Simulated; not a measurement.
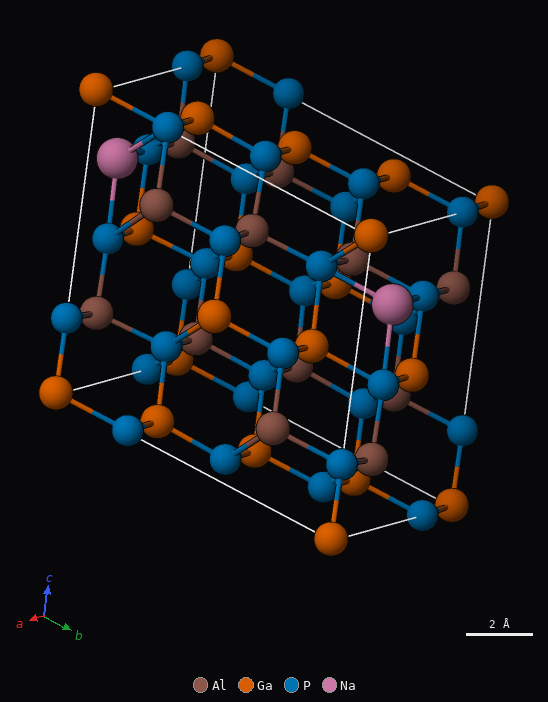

Fig. 1: The starting structure (ball-and-stick view of the cell of the calculation, seen slightly off an axis). An atom can appear more than once, as a periodic image. Near neighbours in the periodic cell (some may lie outside the picture): Al has 4 P at 2.32 to 2.47 Å; Ga has 4 P at 2.32 to 2.51 Å; P has 2 Al at 2.32 to 2.37 Å and 2 Ga at 2.32 to 2.38 Å; P has 2 Al at 2.33 to 2.47 Å, 2 Ga at 2.44 to 2.51 Å and 1 Na at 2.43 to 2.54 Å; Na has 4 P at 2.43 to 2.54 Å.

Run report: NaAl₈Ga₈P₁₆ (charge +1), geometry relaxation (part 1 of 3)

- system: NaAl₈Ga₈P₁₆ (defect cell, 33 atoms in the cell, total charge +1)
- method: DFT PBE, scalar-relativistic, plane waves, PAW, no spin polarisation

The structure derives from a Materials Project entry. It belongs to a series of runs on one base structure; here: Na interstitial, charge +1, atoms relaxed at the host's cell.

**Input file**
```yaml
crystal:
  lattice:
    - [0.0, -7.7921502988, 5.5019999418]
    - [0.0, 7.7921502988, 5.5019999418]
    - [-7.7921502988, 0.0, -5.5019999418]
  atoms:
    - { symbol: Al, position: [0.4997867916, 0.2504350711, 0.2499065896] }
    - { symbol: Al, position: [0.2583674773, 0.5090350262, 0.2583914644] }
    - { symbol: Al, position: [0.7498814396, 0.0005185518, 0.2414003342] }
    - { symbol: Al, position: [-0.0002137769, 0.7504322317, 0.2499073032] }
    - { symbol: Al, position: [0.7497008271, 0.491844265, 0.7499191434] }
    - { symbol: Al, position: [1.0115748045, 0.2595405399, 0.7509711555] }
    - { symbol: Al, position: [0.4920851051, 0.743524845, 0.7491168594] }
    - { symbol: Al, position: [0.2411860864, 0.0003219044, 0.7499022685] }
    - { symbol: Ga, position: [0.4889821789, -0.0036575949, 0.4881098358] }
    - { symbol: Ga, position: [0.2497937411, 0.250176216, 0.499639693] }
    - { symbol: Ga, position: [0.7497677148, 0.7463216325, 0.4920043861] }
    - { symbol: Ga, position: [-0.0004971177, 0.5003925926, 0.4996241242] }
    - { symbol: Ga, position: [0.7495494394, 0.2558172415, 1.0071228844] }
    - { symbol: Ga, position: [1.0074549335, 1.0000530394, 1.0073717376] }
    - { symbol: Ga, position: [0.5000199365, 0.5004003497, 1.0001420574] }
    - { symbol: Ga, position: [0.249790507, 0.7506862617, 1.0001457866] }
    - { symbol: P, position: [0.2526422467, 0.0011343422, 0.0013948691] }
    - { symbol: P, position: [0.0069598919, 0.2600721873, 0.0080503739] }
    - { symbol: P, position: [0.4987548914, 0.749387185, 0.0012129544] }
    - { symbol: P, position: [0.7504780478, 0.5032799266, 0.0013962732] }
    - { symbol: P, position: [0.4990087985, 0.2517963268, 0.4984257509] }
    - { symbol: P, position: [0.7507818394, 0.0056632922, 0.4893714105] }
    - { symbol: P, position: [0.2474279587, 0.4980766951, 0.4985694082] }
    - { symbol: P, position: [0.0011495365, 0.7496235883, 0.4984123272] }
    - { symbol: P, position: [0.7490704703, 0.2511986482, 0.2520329203] }
    - { symbol: P, position: [0.4984072065, 0.4975753493, 0.2477437032] }
    - { symbol: P, position: [1.0005776206, 0.9997347948, 0.2520599448] }
    - { symbol: P, position: [0.2469223737, 0.7490676744, 0.2477313486] }
    - { symbol: P, position: [1.000813731, 0.5027669143, 0.7498994572] }
    - { symbol: P, position: [0.2521157974, 0.2514397092, 0.7498867235] }
    - { symbol: P, position: [0.751501615, 0.7427780797, 0.7546672884] }
    - { symbol: P, position: [0.4830834531, 0.9961578794, 0.7479022032] }
    - { symbol: Na, position: [0.7536864949, 0.0025666963, 0.7531350581] }
  host:
    lattice:
      - [3.8960751494, 0.0, 0.0]
      - [0.0, 3.8960751494, 0.0]
      - [0.0, 0.0, 5.5019999418]
    atoms:
      - { symbol: Al, position: [0.5, 0.5, 0.5] }
      - { symbol: Ga, position: [0.0, 0.0, 0.0] }
      - { symbol: P, position: [0.0, 0.5, 0.2511565517] }
      - { symbol: P, position: [0.5, 0.0, 0.7488434483] }
total_charge: 1
basis:
  ecutwfc: 420
  xc_grid: 2
kpoints:
  mp_grid: { grid: [2, 2, 2], shift: [0.5, 0.5, 0.5] }
hamiltonian:
  xc: pbe
scf:
  occupations: { method: gaussian, width: 0.01 }
output:
  forces: true
  stress: false
  eigenvalues: true
  charged_corrections:
    defect_position: [0.75, 0.0, 0.75]
    epsilon: [[11.5754, 0.0, 0.0], [0.0, 11.5754, 0.0], [0.0, 0.0, 11.6347]]
  write_density: true
  write_potential: true
  elf: true
  volumetric_format: npy
relax:
  adjacent_minimum: "off"
  f_tol: 0.025
  max_steps: 45
```

Run as:
```bash
dft run input.yaml --threads 4 --pin off --max-ram 10240MiB --backend cpu --events-out ev --progress --plain --runs-dir out
```

**Log**
```
Engine: dft, x86_64-unknown-linux-gnu
Pseudopotentials: kind: paw
Pseudopotential: Al, paw, valence charge 3, recommended cutoff 420 eV (normal), Al.paw
Pseudopotential: Ga, paw, valence charge 13, recommended cutoff 420 eV (normal), Ga.paw
Pseudopotential: P, paw, valence charge 5, recommended cutoff 420 eV (normal), P.paw
Pseudopotential: Na, paw, valence charge 9, recommended cutoff 420 eV (normal), Na.paw
Functional definition: PBE
  parameter kappa = 0.804
  parameter beta = 0.06672455060314922
  exchange = pbe_x(kappa = kappa, mu = beta*pi^2/3)
  correlation = pbe_c(beta = beta)
Crystal: 33 atoms, lattice volume = 668.137 Å³
Basis set: ecut = 420 eV, 13067 PW (Γ), exchange–correlation on 128×128×128 points (8 copies of the dense FFT grid, shifted against one another)
Bands: 141, of which v1, the nominal top of the filled ones, is band 108 counted from 1 (107 counted from 0)
Symmetry: 1 space group operations
Space group: P1 (ITA 1), of the structure as read, at distance tolerance 8.7e-5 Å
k-points: 4 of 8 (time reversal used)
Non-local potential: Al, projectors of the file, l = 0: 2, l = 1: 2, l = 2: 1
Non-local potential: Ga, projectors of the file, l = 0: 2, l = 1: 2, l = 2: 3, l = 3: 1
Non-local potential: P, projectors of the file, l = 0: 2, l = 1: 2, l = 2: 2
Non-local potential: Na, projectors of the file, l = 0: 3, l = 1: 2, l = 2: 1
PAW form: soft (Blöchl's): semilocal exchange-correlation on the pseudo side does not see the compensation charge
PAW one-centre angular grid: Al, 110 points (default); XC on 64 Gauss nodes
PAW one-centre angular grid: Ga, 590 points (default); XC on 64 Gauss nodes
PAW one-centre angular grid: P, 110 points (default); XC on 64 Gauss nodes
PAW one-centre angular grid: Na, 110 points (default); XC on 64 Gauss nodes
Initial density: superposition of atomic densities (neutral atoms scaled as one to the charged cell's electrons: chi_scale 0, normalization atom), corrected by the library's trained network
Initial wavefunctions: pseudopotential atomic-orbital guess
Functional: x = pbe(κ = 0.804, μ = 0.2195149727645171), c = pbe(β = 0.06672455060314922)
SCF iter   1: F=—  HF=-48164.340325 eV  |F-HF|=—  |Δ(HF+E_count)|=         —  Δρ=1.19e-2  dr2=1.04e0  ethr=1.77e-3  ⟨swp⟩=7.8  Hψ=2609  notcnv=0  defer=24
preconditioner: auto → Resta (q_TF=auto, 2.260 Å⁻¹)  ε∞=3.7  [insulator: Δε(μ)=2.240 eV  Ē_g=12.553 eV  σ=0.010 eV  W_gap=1.00  n_scr=134 (ndim 8)  ℏωp=20.7 eV  f_vac=0.000  D(μ)=0.00/eV (n_scr^D=0)  ε∞_Penn≈3.7]
SCF iter   2: F=—  HF=-48163.993384 eV  |F-HF|=—  |Δ(HF+E_count)|=   3.47e-1  Δρ=2.19e-3  dr2=5.43e-2  ethr=4.83e-4  ⟨swp⟩=3.0  Hψ=1123  notcnv=0  defer=104
SCF iter   3: F=—  HF=-48163.948083 eV  |F-HF|=—  |Δ(HF+E_count)|=   4.53e-2  Δρ=1.79e-3  dr2=2.36e-2  ethr=2.52e-5  ⟨swp⟩=2.2  Hψ=905  notcnv=0  defer=104
SCF iter   4: F=—  HF=-48163.941987 eV  |F-HF|=—  |Δ(HF+E_count)|=   6.10e-3  Δρ=3.66e-4  dr2=9.04e-4  ethr=1.09e-5  ⟨swp⟩=3.0  Hψ=930  notcnv=0  defer=104
SCF iter   5: F=—  HF=-48163.943744 eV  |F-HF|=—  |Δ(HF+E_count)|=   1.76e-3  Δρ=1.42e-4  dr2=8.02e-5  ethr=4.18e-7  ⟨swp⟩=2.0  Hψ=920  notcnv=0  defer=104
SCF iter   6: F=-48163.943741 eV  HF=-48163.943747 eV  |F-HF|=5.42e-6  |Δ(HF+E_count)|=   2.81e-6  Δρ=3.44e-5  dr2=8.48e-6  ethr=7.23e-9  ⟨swp⟩=20.8  Hψ=6182  notcnv=0
SCF 1 converged in 6 iterations: F = -48163.943741 eV  dr2 = 8.48e-6
  greatest PAW one-centre occupation: 1.000 electrons in one spin orbital (limit 2), on the Na atom at site 32 (counted from 0), in its partial waves of l = 0
relax step   1: F+E_penalty+E_count = -48163.94374137 eV  Δ(F+E_penalty+E_count) = +0.000e0 eV  max|allowed force component| = 4.858e-1 eV/Å  Δτ_max = 0.0000 Å  (6 SCF iters, dr2 threshold 1.56e-5 eV, accepted)
Initial density: handed on by an earlier stage of this run
Initial wavefunctions: those handed on with the density
iter 1 solved again at ethr=7.64e-6 eV; its pass at ethr=3.10e-3 eV (dr2=1.65e-2 eV) is discarded
SCF iter   1: F=—  HF=-48164.004342 eV  |F-HF|=—  |Δ(HF+E_count)|=         —  Δρ=1.92e-3  dr2=1.76e-2  ethr=7.64e-6  ⟨swp⟩=3.0  Hψ=1617  notcnv=0  defer=102
preconditioner: auto → Resta (q_TF=auto, 2.260 Å⁻¹)  ε∞=3.9  [insulator: Δε(μ)=2.274 eV  Ē_g=12.175 eV  σ=0.010 eV  W_gap=1.00  n_scr=134 (ndim 8)  ℏωp=20.7 eV  f_vac=0.000  D(μ)=0.00/eV (n_scr^D=0)  ε∞_Penn≈3.9]
SCF iter   2: F=—  HF=-48164.000900 eV  |F-HF|=—  |Δ(HF+E_count)|=   3.44e-3  Δρ=9.51e-4  dr2=3.67e-3  ethr=7.64e-6  ⟨swp⟩=2.0  Hψ=623  notcnv=0  defer=102
SCF iter   3: F=—  HF=-48164.000637 eV  |F-HF|=—  |Δ(HF+E_count)|=   2.63e-4  Δρ=1.43e-4  dr2=1.17e-4  ethr=1.70e-6  ⟨swp⟩=2.0  Hψ=919  notcnv=0  defer=102
SCF iter   4: F=—  HF=-48164.000653 eV  |F-HF|=—  |Δ(HF+E_count)|=   1.57e-5  Δρ=5.85e-5  dr2=1.99e-5  ethr=5.41e-8  ⟨swp⟩=2.0  Hψ=878  notcnv=0  defer=102
SCF iter   5: F=-48164.000639 eV  HF=-48164.000641 eV  |F-HF|=2.19e-6  |Δ(HF+E_count)|=   1.17e-5  Δρ=2.01e-5  dr2=2.32e-6  ethr=6.83e-9  ⟨swp⟩=21.8  Hψ=6119  notcnv=0
SCF 2 converged in 5 iterations: F = -48164.000639 eV  dr2 = 2.32e-6
relax step   2: F+E_penalty+E_count = -48164.00063925 eV  Δ(F+E_penalty+E_count) = -5.690e-2 eV  max|allowed force component| = 1.284e-1 eV/Å  Δτ_max = 0.0428 Å  (5 SCF iters, dr2 threshold 1.47e-5 eV, accepted)
SCF iter   1: F=—  HF=-48164.007932 eV  |F-HF|=—  |Δ(HF+E_count)|=         —  Δρ=9.95e-4  dr2=4.30e-3  ethr=1.58e-5  ⟨swp⟩=4.0  Hψ=1199  notcnv=0  defer=103
preconditioner: auto → Resta (q_TF=auto, 2.260 Å⁻¹)  ε∞=3.9  [insulator: Δε(μ)=2.274 eV  Ē_g=12.172 eV  σ=0.010 eV  W_gap=1.00  n_scr=134 (ndim 8)  ℏωp=20.7 eV  f_vac=0.000  D(μ)=0.00/eV (n_scr^D=0)  ε∞_Penn≈3.9]
SCF iter   2: F=—  HF=-48164.006858 eV  |F-HF|=—  |Δ(HF+E_count)|=   1.07e-3  Δρ=4.73e-4  dr2=7.90e-4  ethr=1.99e-6  ⟨swp⟩=2.0  Hψ=1083  notcnv=0  defer=103
SCF iter   3: F=—  HF=-48164.006935 eV  |F-HF|=—  |Δ(HF+E_count)|=   7.69e-5  Δρ=7.39e-5  dr2=2.84e-5  ethr=3.66e-7  ⟨swp⟩=2.0  Hψ=884  notcnv=0  defer=103
SCF iter   4: F=—  HF=-48164.006941 eV  |F-HF|=—  |Δ(HF+E_count)|=   5.61e-6  Δρ=3.09e-5  dr2=5.26e-6  ethr=1.32e-8  ⟨swp⟩=2.0  Hψ=889  notcnv=0  defer=103
SCF iter   5: F=-48164.006937 eV  HF=-48164.006938 eV  |F-HF|=3.03e-7  |Δ(HF+E_count)|=   3.28e-6  Δρ=1.01e-5  dr2=5.15e-7  ethr=4.77e-10  ⟨swp⟩=19.2  Hψ=5581  notcnv=0
SCF 3 converged in 5 iterations: F = -48164.006937 eV  dr2 = 5.15e-7
relax step   3: F+E_penalty+E_count = -48164.00693722 eV  Δ(F+E_penalty+E_count) = -6.298e-3 eV  max|allowed force component| = 1.458e-2 eV/Å  Δτ_max = 0.0176 Å  (5 SCF iters, dr2 threshold 1.03e-6 eV, accepted)
iter 1 solved again at ethr=2.40e-10 eV; its pass at ethr=3.10e-3 eV (dr2=5.19e-7 eV) is discarded
SCF iter   1: F=—  HF=-48164.006910 eV  |F-HF|=—  |Δ(HF+E_count)|=         —  Δρ=1.01e-5  dr2=5.19e-7  ethr=2.40e-10  ⟨swp⟩=1.0  Hψ=1336  notcnv=0
preconditioner: auto → Resta (q_TF=auto, 2.260 Å⁻¹)  ε∞=3.9  [insulator: Δε(μ)=2.274 eV  Ē_g=12.171 eV  σ=0.010 eV  W_gap=1.00  n_scr=134 (ndim 8)  ℏωp=20.7 eV  f_vac=0.000  D(μ)=0.00/eV (n_scr^D=0)  ε∞_Penn≈3.9]
SCF iter   2: F=—  HF=-48164.006937 eV  |F-HF|=—  |Δ(HF+E_count)|=   2.76e-5  Δρ=5.12e-6  dr2=1.56e-7  ethr=2.40e-10  ⟨swp⟩=2.0  Hψ=877  notcnv=0
SCF iter   3: F=-48164.006938 eV  HF=-48164.006938 eV  |F-HF|=4.29e-8  |Δ(HF+E_count)|=   5.09e-8  Δρ=2.94e-6  dr2=6.00e-8  ethr=4.63e-11  ⟨swp⟩=8.8  Hψ=3291  notcnv=0
SCF 4 converged in 3 iterations: F = -48164.006938 eV  dr2 = 6.00e-8
relax step   4: F+E_penalty+E_count = -48164.00693756 eV  Δ(F+E_penalty+E_count) = -3.466e-7 eV  max|allowed force component| = 1.459e-2 eV/Å  Δτ_max = 0.0000 Å  (3 SCF iters, accepted)
```

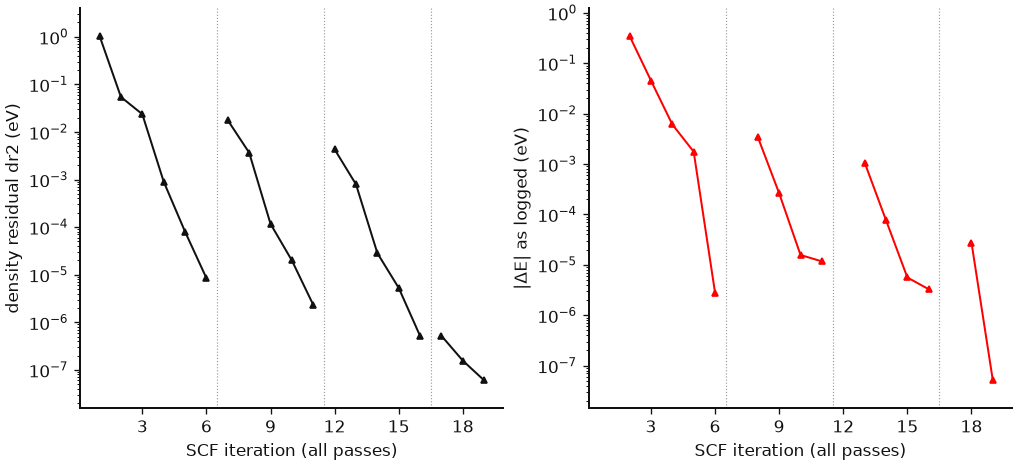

Fig. 2: Convergence of the self-consistent field: density residual dr2 and size of the energy change against the SCF iteration. The dotted lines part the SCF passes of the relaxation: geometry steps, rejected trials and re-solves on a re-selected basis. The passes take 6, 5, 5 and 3 iterations.

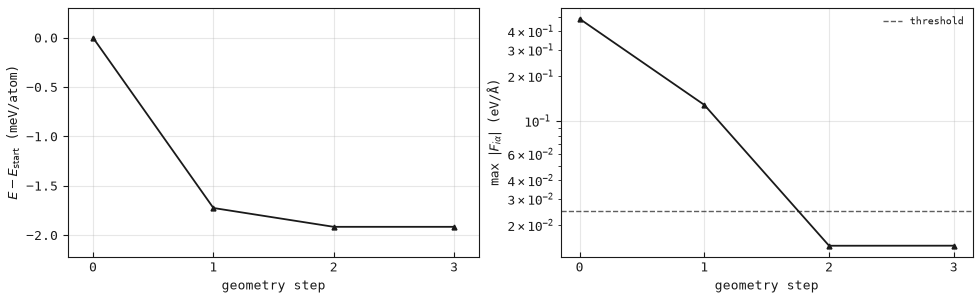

Fig. 3: Progress of the relaxation, step by step (the first geometry is step 0 here and step 1 in the log).

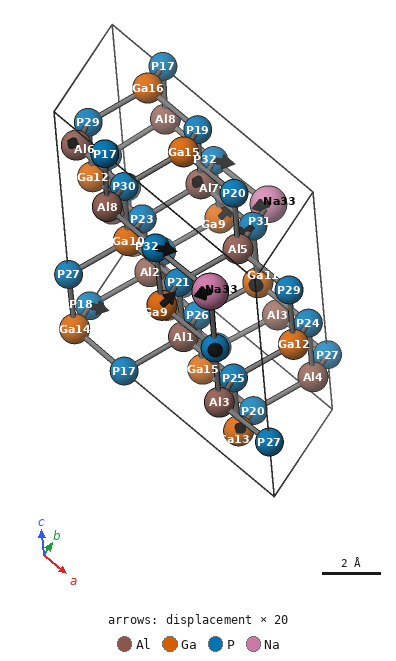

Fig. 4: The starting structure with the displacements as black arrows, magnified 20 times (ball-and-stick view of the cell of the calculation, seen slightly off an axis). P31 moves most: 0.041 Å. Largest moves by element: P 0.041 Å, Ga 0.035 Å, Na 0.033 Å, Al 0.027 Å. The cell doesn't change. Among the contacts that change: P18–Na33 2.435 → 2.490 Å, P32–Na33 2.545 → 2.490 Å, Ga13–P18 2.439 → 2.478 Å, Ga11–P31 2.512 → 2.478 Å. After 3 geometry steps the energy has fallen by 1.9 meV per atom. Largest force component: 0.49 eV/Å at the start, 0.015 eV/Å at the end. (Atoms are counted from 1 in the order of the input.)

```
SCF converged after 3 iterations
Free energy (F): -48164.006938 eV
Harris-Foulkes:  -48164.006938 eV  (|F-HF|=4.29e-8)
Internal energy: -48164.006938 eV  (E = F + TS)
E sigma→0 (E₀):  -48164.006938 eV
Fermi energy:    6.578135 eV
--- Per-component energies (eV) ---
  E_band       = -695.866171
  E_kinetic    = 2347.007888
  E_local      = -22286.392568  (includes V_loc(G=0)·N_el)
  E_nonlocal   = 4142.454105
  E_hartree    = 10147.866943
  E_xc         = -1886.493878
  E_vxc        = -1708.553037  (∫ρ·V_xc dr)
  E_paw        = -29027.117337  (= ΣΔE_a)
  E_vpaw       = -3486.115532  (= ΣTr[D̂ρ^β])
  E_aug_tail   = -0.000857  (compensation charges beyond the density's cutoff)
  E_ewald      = -11601.331234
  E_smearing   = -0.000000  (= −TS)
  E_closure    = 0.000000  (closes the sum)
  E_deformation_potential = 12.773899  (in the stress; not in F)
  Σ components = -48164.006938   (vs F -48164.006938, Δ=0.00e0)
--- Forces (eV/Å), atoms counted from 1 ---
  atom   1  Al     0.00204371    -0.00228427     0.00197200
  atom   2  Al    -0.00158031    -0.00401427     0.00057515
  atom   3  Al    -0.00025969    -0.00260246     0.00104526
  atom   4  Al     0.01002948    -0.00160268    -0.00191274
  atom   5  Al     0.00168096    -0.01324683    -0.00644497
  atom   6  Al     0.00510659    -0.00858374     0.00465996
  atom   7  Al     0.00078182     0.01154191    -0.00275668
  atom   8  Al     0.00050654    -0.00074730     0.00179223
  atom   9  Ga    -0.00539342     0.00186794     0.00116159
  atom  10  Ga     0.00028721    -0.00715028     0.00269045
  atom  11  Ga     0.00146008    -0.00420616     0.01056488
  atom  12  Ga    -0.00185665    -0.00122168    -0.00182124
  atom  13  Ga    -0.00016088     0.00903449    -0.00578966
  atom  14  Ga    -0.00342466    -0.00592928     0.00475540
  atom  15  Ga     0.00396888    -0.00814624     0.00787610
  atom  16  Ga     0.00531481    -0.00437850    -0.00533000
  atom  17  P      0.00270642     0.00676593     0.00599806
  atom  18  P      0.00108657     0.00224300     0.00175030
  atom  19  P     -0.00161269    -0.00007409    -0.00290434
  atom  20  P     -0.00165121     0.00210042     0.00249842
  atom  21  P     -0.00158771     0.00583969     0.00217719
  atom  22  P     -0.00230437     0.00335277    -0.00516504
  atom  23  P      0.00557919    -0.00500866    -0.00258617
  atom  24  P     -0.00734276     0.00481297    -0.00311965
  atom  25  P     -0.00158580     0.00092824     0.00488268
  atom  26  P      0.00188375     0.00278762    -0.01458730
  atom  27  P     -0.00431639     0.00465374    -0.00211722
  atom  28  P      0.00018874     0.00331780     0.00442781
  atom  29  P     -0.00261766     0.01334803     0.00110854
  atom  30  P     -0.00734373     0.00451009    -0.00742274
  atom  31  P     -0.00089456     0.00147429     0.00214059
  atom  32  P      0.00113853    -0.01222324     0.00211345
  atom  33  Na     0.00022961     0.00279445    -0.00219617
  max |Σ_I F_I| component: 6.04e-5 eV/Å
--- Charged-cell corrections in eV (Makov–Payne, q = +1.000 e, ε = [11.575, 11.575, 11.635]) ---
  F (periodic)     = -48164.006938  (uncorrected; the corrections below are reported, never added to it)
  E_corr1          = +0.205159  (monopole, q²α_M/2ε̄L, of the cell on which ε is isotropic)
  F Makov-Payne    = -48163.801778  (F + E_corr1; no measured alignment; for a localised charge, not one spread in a band: unchecked)
  no potential alignment in this run, which stands beside a crystal: run the host's input off dft write-host-input, and read the two finished runs by dft place-levels (neither reads a slab, a wire or a sheet, whose cell leaves a vacuum)
--- Band table (eV) ---
```

Run time: the PBE relaxation behind this (33 atoms in its input) took 30 s of wall time on 4 threads of Intel Xeon 6975P-C (Granite Rapids), with a peak memory of 2 GiB. The machine was shared, and the program was a development build.
